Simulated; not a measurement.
# Single-point calculation, with input and output: Cu2O

Cu2O (Pn-3m, 12 atoms in the cell), computed with DFT PBE+U, scalar-relativistic, plane waves, PAW, Ueff = 4 eV on Cu d, no spin polarisation.

The structure derives from an entry of the Crystallography Open Database. It belongs to a series of runs on one base structure; here: band edges sought over the zone.

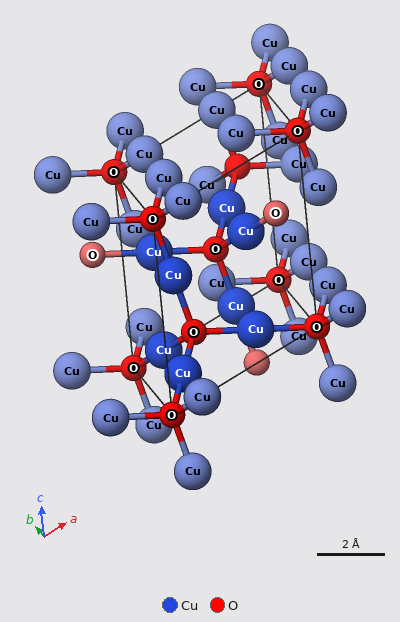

The structure as given in the input (ball-and-stick view of the cell of the calculation, seen slightly off an axis; neighbours outside the cell are drawn fainter). An atom can appear more than once, as a periodic image. Near neighbours in the periodic cell (some may lie outside the picture): Cu has 2 O at 1.88 Å; O has 4 Cu at 1.88 Å.

**Input**
```yaml
crystal:
  lattice:
    - [-4.3313828921, 4.3313828921, 0.0]
    - [0.0, 4.3313828921, -4.3313828921]
    - [-4.3313828921, 0.0, -4.3313828921]
  atoms:
    - { symbol: Cu, position: [0.625, 0.625, 0.125] }
    - { symbol: Cu, position: [0.125, 0.125, 0.625] }
    - { symbol: Cu, position: [0.125, 0.625, 0.625] }
    - { symbol: Cu, position: [0.625, 0.125, 0.125] }
    - { symbol: Cu, position: [0.625, 0.125, 0.625] }
    - { symbol: Cu, position: [0.125, 0.625, 0.125] }
    - { symbol: Cu, position: [0.625, 0.625, 0.625] }
    - { symbol: Cu, position: [0.125, 0.125, 0.125] }
    - { symbol: O, position: [0.5, 0.5, 0.5] }
    - { symbol: O, position: [0.0, 0.0, 1.0] }
    - { symbol: O, position: [0.75, 0.75, 0.75] }
    - { symbol: O, position: [0.25, 0.25, 0.25] }
basis:
  ecutwfc: 420
kpoints:
  mp_grid: { grid: [6, 6, 6] }
  band_path: { path: [VBM, CBM], npoints: 2 }
hamiltonian:
  xc: pbe
  hubbard: { sites: [{ species: Cu, l: d, u_eff: 4.0 }] }
scf:
  occupations: { method: gaussian, width: 0.02 }
output:
  forces: true
  stress: true
  eigenvalues: true
checkpoint:
  read: start.run
  write: ck
  compress: false
  write_wavefunctions: false
  write_every: 100000
```

Command:
```bash
dft run input.yaml --threads 2 --pin off --max-ram 5120MiB --backend cpu --events-out ev --progress --plain --runs-dir out
```

**What the program printed**
```
Cu: projections on atomic orbitals take those of the free atom [Ne] 3s2 3p6 3d10 4s1, of charge +0.00 (hamiltonian.pseudopotentials.projection_atoms); the dataset's partial waves leave at most 2.0e-6 of an orbital's norm unspanned inside its sphere
O: projections on atomic orbitals take those of the free atom [He] 2s2 2p4, of charge +0.00 (hamiltonian.pseudopotentials.projection_atoms); the dataset's partial waves leave at most 1.9e-8 of an orbital's norm unspanned inside its sphere
Engine: dft, x86_64-unknown-linux-gnu
Pseudopotentials: kind: paw
Pseudopotential: Cu, paw, valence charge 19, recommended cutoff 420 eV (normal), Cu.paw
Pseudopotential: O, paw, valence charge 6, recommended cutoff 420 eV (normal), O.paw
Functional definition: PBE
  parameter kappa = 0.804
  parameter beta = 0.06672455060314922
  exchange = pbe_x(kappa = kappa, mu = beta*pi^2/3)
  correlation = pbe_c(beta = beta)
Crystal: 12 atoms, lattice volume = 162.521 Å³
Basis set: ecut = 420 eV, 3143 PW (Γ), exchange–correlation on 90×90×90 points (8 copies of the dense FFT grid, shifted against one another)
Bands: 106, of which v1, the nominal top of the filled ones, is band 88 counted from 1 (87 counted from 0)
Symmetry: 96 space group operations
Space group: Pn-3m (ITA 224), of the structure as read, at distance tolerance 5.5e-5 Å
k-points: 16 of 216
Non-local potential: Cu, projectors of the file, l = 0: 3, l = 1: 2, l = 2: 3, l = 3: 1
Non-local potential: O, projectors of the file, l = 0: 2, l = 1: 2, l = 2: 1
PAW form: soft (Blöchl's): semilocal exchange-correlation on the pseudo side does not see the compensation charge
PAW one-centre angular grid: Cu, 590 points (default); XC on 64 Gauss nodes
PAW one-centre angular grid: O, 110 points (default); XC on 64 Gauss nodes
Initial density: read from a saved state, or passed on in memory by an earlier SCF of this step, an earlier step, the calling program or the single point that the run made first
Initial wavefunctions: pseudopotential atomic-orbital guess
Functional: x = pbe(κ = 0.804, μ = 0.2195149727645171), c = pbe(β = 0.06672455060314922)
iter 1 solved again at ethr=1.41e-7 eV; its pass at ethr=3.10e-3 eV (dr2=2.49e-4 eV) is discarded
SCF iter   1: F=—  HF=-55261.721739 eV  |F-HF|=—  |Δ(HF+E_count)|=         —  Δρ=7.32e-7  dr2=6.68e-10  ethr=1.41e-7  ⟨swp⟩=3.1  Hψ=10071  notcnv=0
eigensolver tolerance schedule: the retry pair's looser diagonalisation over-reported the residual by 372164.09 of it (diagonalisation noise at an unbounded share of the residual, at the tolerance the schedule requests for it); recorded, not acted on — ethr = c·dr2/N_el stays at c = 1.0e-1
preconditioner: auto → Resta (q_TF=auto, 2.765 Å⁻¹)  ε∞=9.3  [insulator: Δε(μ)=0.680 eV  Ē_g=10.701 eV  σ=0.020 eV  W_gap=1.00  n_scr=58 (ndim 8)  ℏωp=30.8 eV  f_vac=0.030  D(μ)=0.00/eV (n_scr^D=0)  ε∞_Penn≈9.3]
SCF iter   2: F=—  HF=-55261.721881 eV  |F-HF|=—  |Δ(HF+E_count)|=   1.42e-4  Δρ=5.64e-7  dr2=3.39e-10  ethr=1.00e-12  ⟨swp⟩=5.9  Hψ=6900  notcnv=0
SCF iter   3: F=-55261.721881 eV  HF=-55261.721881 eV  |F-HF|=4.37e-11  |Δ(HF+E_count)|=  8.73e-11  Δρ=1.49e-7  dr2=3.56e-11  ethr=1.00e-12  ⟨swp⟩=1.2  Hψ=3488  notcnv=0
SCF 1 converged in 3 iterations: F = -55261.721881 eV  dr2 = 3.56e-11
  greatest PAW one-centre occupation: 1.000 electrons in one spin orbital (limit 2), on the Cu atom at site 7 (counted from 0), in its partial waves of l = 0
NSCF: frozen V_eff on 16 k-points
NSCF: frozen V_eff on 16 k-points
NSCF: frozen V_eff on 8 k-points
NSCF: frozen V_eff on 2 k-points
NSCF: frozen V_eff on 2 k-points
NSCF: frozen V_eff on 2 k-points
NSCF: frozen V_eff on 2 k-points
NSCF: frozen V_eff on 3 k-points
SCF converged after 3 iterations
Free energy (F): -55261.721881 eV
Harris-Foulkes:  -55261.721881 eV  (|F-HF|=4.37e-11)
Internal energy: -55261.721881 eV  (E = F + TS)
E sigma→0 (E₀):  -55261.721881 eV
Fermi energy:    9.766143 eV
--- Per-component energies (eV) ---
  E_band       = -3862.573800
  E_kinetic    = 3091.472319
  E_local      = -40274.076351  (includes V_loc(G=0)·N_el)
  E_nonlocal   = 3393.348242
  E_hartree    = 17612.710885
  E_xc         = -992.317095
  E_vxc        = -1275.195543  (∫ρ·V_xc dr)
  E_hubbard    = 3.744867  (on-site DFT+U / exact-exchange correction)
  E_vhub       = -148.341330  (the Hubbard potential's part of the band-sum identity)
  E_paw        = -13999.876316  (= ΣΔE_a)
  E_vpaw       = -3875.213980  (= ΣTr[D̂ρ^β])
  E_aug_tail   = 0.011698  (compensation charges beyond the density's cutoff)
  E_ewald      = -24096.740131
  E_smearing   = -0.000000  (= −TS)
  E_closure    = 0.000000  (closes the sum)
  Σ components = -55261.721881   (vs F -55261.721881, Δ=0.00e0)
--- Forces (eV/Å), atoms counted from 1 ---
  atom   1  Cu     0.00000000    -0.00000000    -0.00000000
  atom   2  Cu     0.00000000     0.00000000    -0.00000000
  atom   3  Cu    -0.00000000     0.00000000     0.00000000
  atom   4  Cu    -0.00000000     0.00000000    -0.00000000
  atom   5  Cu    -0.00000000     0.00000000    -0.00000000
  atom   6  Cu    -0.00000000     0.00000000    -0.00000000
  atom   7  Cu    -0.00000000     0.00000000    -0.00000000
  atom   8  Cu    -0.00000000     0.00000000    -0.00000000
  atom   9  O     -0.00000000    -0.00000000    -0.00000000
  atom  10  O     -0.00000000    -0.00000000    -0.00000000
  atom  11  O     -0.00000000     0.00000000     0.00000000
  atom  12  O      0.00000000    -0.00000000    -0.00000000
  max |Σ_I F_I| component: 1.04e-17 eV/Å
--- Stress (GPa, compression-positive) ---
        0.004275       0.000000       0.000000
       -0.000000       0.004275       0.000000
       -0.000000       0.000000       0.004275
  P = ⅓ Tr σ = 0.0043 GPa (0.043 kbar)
--- Band table (eV; the first three rows and the last of 16) ---
  k-point 0: bands = ["-101.2640", "-101.2640", "-101.2640", "-101.2637", "-101.2632", "-101.2627", "-101.2627", "-101.2627", "-58.7440", "-58.7435", "-58.7321", "-58.7321", "-58.7321", "-58.7320", "-58.7320", "-58.7320", "-58.6445", "-58.6445", "-58.6439", "-58.6439", "-58.6439", "-58.6383", "-58.6383", "-58.6383", "-58.6359", "-58.6359", "-58.6358", "-58.6358", "-58.6358", "-58.6355", "-58.6355", "-58.6355", "-9.7386", "-9.6133", "-9.0482", "-8.9800", "2.7673", "2.7673", "2.7673", "2.9227", "2.9227", "2.9227", "4.7750", "4.7750", "4.7750", "5.1038", "5.5952", "5.5952", "5.5952", "5.7124", "5.7124", "5.7982", "5.7982", "5.7982", "5.9936", "5.9936", "5.9936", "6.2380", "6.2380", "6.3935", "6.3935", "6.3935", "6.6960", "6.6960", "6.8608", "6.8608", "6.8608", "6.8833", "6.8833", "6.8833", "6.9656", "6.9656", "6.9656", "6.9753", "6.9753", "6.9753", "7.0376", "7.0376", "7.0944", "7.0944", "7.0944", "8.3113", "8.7635", "8.7635", "8.7635", "9.4260", "9.4260", "9.4260", "10.1056", "11.5517", "11.5517", "12.6644", "12.6644", "12.6644", "14.8104", "14.8104", "14.8104", "17.0990", "17.3818", "17.7936", "17.7936", "17.7936", "19.3057", "19.3057", "19.3057", "20.3972"]
  k-point 1: bands = ["-101.2638", "-101.2638", "-101.2638", "-101.2635", "-101.2631", "-101.2627", "-101.2627", "-101.2627", "-58.7434", "-58.7430", "-58.7327", "-58.7326", "-58.7321", "-58.7321", "-58.7320", "-58.7320", "-58.6442", "-58.6442", "-58.6437", "-58.6437", "-58.6434", "-58.6385", "-58.6385", "-58.6382", "-58.6363", "-58.6363", "-58.6361", "-58.6359", "-58.6358", "-58.6358", "-58.6356", "-58.6356", "-9.7024", "-9.5896", "-9.0815", "-9.0192", "2.8055", "2.8055", "2.9270", "2.9562", "2.9562", "2.9722", "4.6624", "4.6624", "4.6661", "4.8620", "5.2512", "5.2512", "5.3953", "5.8267", "5.8394", "5.8394", "5.8515", "5.8515", "6.1261", "6.1261", "6.2074", "6.2935", "6.2935", "6.3944", "6.3944", "6.4321", "6.6994", "6.6994", "6.8462", "6.8462", "6.8551", "6.8872", "6.8872", "6.9453", "6.9778", "7.0014", "7.0014", "7.0213", "7.0213", "7.0538", "7.0591", "7.0591", "7.0623", "7.0759", "7.0759", "8.3718", "8.5587", "8.7102", "8.7102", "9.1092", "9.1092", "9.3721", "10.3278", "12.0023", "12.0023", "12.5796", "12.8327", "12.8327", "14.4127", "14.8059", "14.8059", "17.0422", "17.8047", "17.8790", "17.8790", "17.9461", "18.3728", "18.3728", "19.5278", "21.1157"]
  k-point 2: bands = ["-101.2634", "-101.2633", "-101.2633", "-101.2631", "-101.2630", "-101.2627", "-101.2627", "-101.2627", "-58.7420", "-58.7417", "-58.7341", "-58.7340", "-58.7321", "-58.7321", "-58.7320", "-58.7320", "-58.6435", "-58.6435", "-58.6433", "-58.6433", "-58.6419", "-58.6389", "-58.6389", "-58.6377", "-58.6377", "-58.6374", "-58.6374", "-58.6364", "-58.6358", "-58.6358", "-58.6357", "-58.6357", "-9.6101", "-9.5345", "-9.1588", "-9.1136", "2.9029", "2.9029", "3.0143", "3.0143", "3.1616", "3.3515", "4.1664", "4.3651", "4.5042", "4.5042", "4.8327", "4.8327", "5.5873", "5.8438", "5.9304", "5.9304", "5.9686", "5.9686", "6.3047", "6.3047", "6.3101", "6.3706", "6.3706", "6.4104", "6.4104", "6.5402", "6.6641", "6.6641", "6.7562", "6.7562", "6.7568", "6.7603", "6.7603", "6.8513", "6.9616", "6.9616", "6.9695", "6.9695", "6.9853", "7.0182", "7.2564", "7.2564", "7.3080", "7.3080", "7.3680", "8.0374", "8.5876", "8.5876", "8.6557", "8.6722", "8.6722", "9.2126", "10.9101", "12.2806", "12.7552", "12.7552", "13.1758", "13.1758", "14.1273", "14.9233", "14.9233", "15.7554", "16.7478", "16.7478", "18.5218", "18.5218", "19.0753", "19.4433", "20.1722", "21.3256"]
  k-point 15: bands = ["-101.2630", "-101.2630", "-101.2629", "-101.2629", "-101.2627", "-101.2627", "-101.2624", "-101.2624", "-58.7381", "-58.7381", "-58.7380", "-58.7380", "-58.7321", "-58.7321", "-58.7320", "-58.7320", "-58.6419", "-58.6419", "-58.6417", "-58.6417", "-58.6405", "-58.6405", "-58.6404", "-58.6404", "-58.6376", "-58.6376", "-58.6375", "-58.6375", "-58.6364", "-58.6364", "-58.6361", "-58.6361", "-9.3644", "-9.3644", "-9.3575", "-9.3575", "3.0133", "3.0133", "3.2439", "3.2439", "3.7699", "3.7699", "3.8369", "3.8369", "4.1258", "4.1258", "4.3184", "4.3184", "6.0627", "6.0627", "6.1510", "6.1510", "6.1742", "6.1742", "6.1953", "6.1953", "6.3807", "6.3807", "6.4270", "6.4270", "6.4369", "6.4369", "6.4814", "6.4814", "6.6419", "6.6419", "6.7477", "6.7477", "6.7999", "6.7999", "6.8549", "6.8549", "6.8693", "6.8693", "6.9211", "6.9211", "7.2775", "7.2775", "7.5229", "7.5229", "7.9400", "7.9400", "7.9675", "7.9675", "8.8497", "8.8497", "8.9795", "8.9795", "12.0774", "12.0774", "12.1369", "12.1369", "13.8674", "13.8674", "14.1920", "14.1920", "17.0034", "17.0034", "17.2537", "17.2537", "17.4711", "17.4711", "17.8140", "17.8140", "20.4020", "20.4020"]
Occupation matrices written to [file]
```

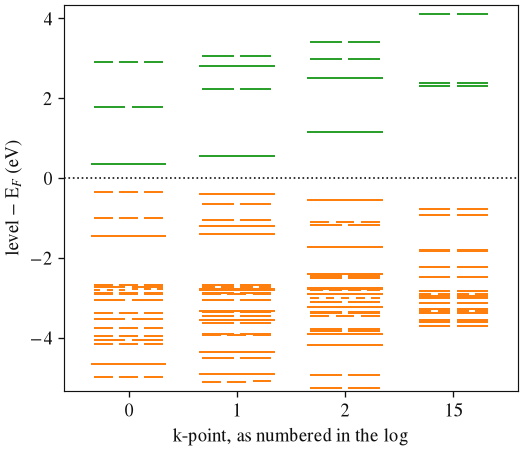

Kohn–Sham levels near the Fermi level (dotted) at the few k-points that the log prints; levels within 0.02 eV of each other stand side by side. Among these points the highest filled and lowest empty levels are 0.68 eV apart, which is the gap on the mesh.

**Key numbers**

| quantity | value |
| --- | --- |
| outcome | converged |
| space group (tolerance 0.01 Å) | Pn-3m (224) |
| electrons treated | 176 |
| free energy | −55261.7219 eV |
| Fermi energy | 9.766 eV |
| gap on the k-point mesh | 0.68 eV |
| gap on the band path | 0.68 eV |
| pressure | 0.00 GPa |
| largest force (length of the vector) | under 0.001 eV/Å |
| hardware | 2 threads of Intel Xeon @ 2.90GHz (Ice Lake), 32 GiB of memory available, shared host |
| wall time | 17 s (CPU time 33 s) |
| peak memory | 0.76 GiB |
